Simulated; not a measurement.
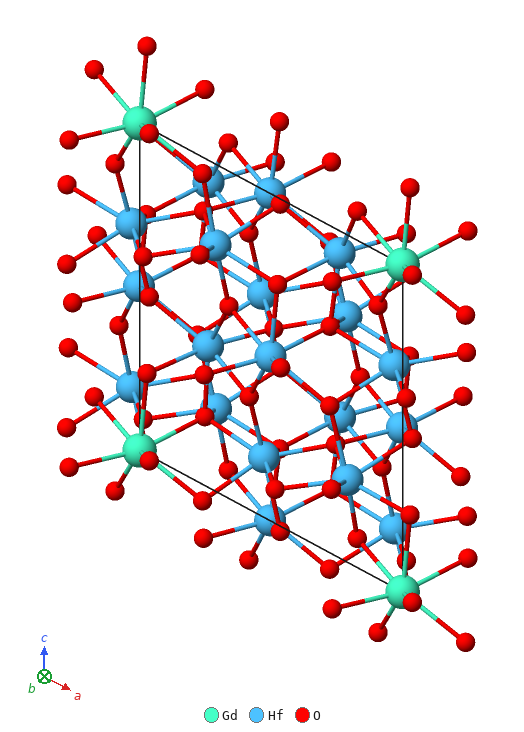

Shown here is a ball-and-stick view of the crystal, taken along the b axis. The cell (the run's own, in a reduced setting) is outlined; an atom on or near a face, edge or corner is repeated at each equivalent position. Some neighbours outside the box are added.

Lattice parameters: a = 8.498 Å, b = 8.498 Å, c = 9.476 Å, α = 108.21°, β = 110.82°, γ = 104.79°.

Connected in the drawing: Gd–O up to 3.41 Å, Hf–O up to 2.62 Å (cut-off distances).

The composition is GdHf15O32.

> What does the coordination shell of Hf look like?

Seven O at about 2.0 to 2.3 Å. Some metal-metal contacts may not be counted.

> What is Gd bonded to?

Each Gd has seven O at about 2.2 to 2.4 Å. Some metal-metal contacts may not be counted.

> How do the bonded atoms link up through the crystal?

The bonds build a three-dimensional framework.

The model was built from a structure as deposited in the Crystallography Open Database, repeated into a supercell with a point defect put in. The atoms were relaxed in a fixed cell with DFT, PBE, plane-wave PAW, scalar-relativistic, frozen cores.

At this level of theory the cell isn't at rest (compressed, at 6 GPa), so its distances can differ from those at equilibrium, the more so the softer the solid.

The run behind this (48 atoms in its input) took 22 min (wall time) on 4 threads of Intel Xeon 6975P-C (Granite Rapids), with a peak memory of 6.7 GiB. Launch command: `dft run input.yaml --threads 4 --pin off --max-ram 8192MiB --backend cpu --events-out ev --progress --plain --runs-dir out`. The host was shared, so the time is rough. The program was a development build.
